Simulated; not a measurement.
H

```
CELL_PARAMETERS angstrom
3.91248 0.00000 0.05530
0.00000 -7.11530 0.00000
-0.07267 0.00000 -5.05009
ATOMIC_POSITIONS crystal
H 0.99926 0.67059 0.82060
H 0.49926 0.17059 0.82060
H 0.49830 0.82941 0.32092
H 0.99830 0.32941 0.32092
H 0.50170 0.82941 0.17908
H 0.00170 0.32941 0.17908
H 0.00074 0.67059 0.67940
H 0.50074 0.17059 0.67940
```

Space group C2/c (the run itself found C2); a structure from a database of computed crystals, not necessarily the ambient phase; changed on purpose from its base cell (strained and moved within a subgroup); not relaxed (largest force 1.5 eV/Å).

Level of theory: DFT PBE, scalar-relativistic, plane waves, PAW.

**Predict the valence pseudo-density between the atoms.**

H–H (0.72 Å): the density is about 1.9 e/Å³ at the midpoint.

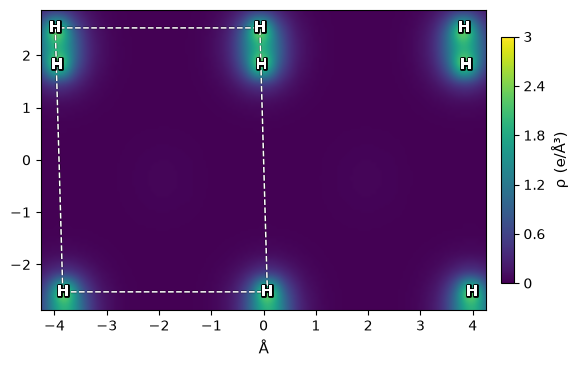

Computed valence pseudo-density on the (010) plane of the conventional cell. 

In a PAW calculation such maps are meaningful between the atoms, not at the nuclei.

Cost: the PBE single point behind this (4 atoms in its input) needed 8 s (wall time) on one thread (processor not recorded). Command: `dft run input.yaml --threads 1 --pin off --max-ram 1331MiB --backend cpu --events-out ev --progress --plain --runs-dir out`. The program was a development build.
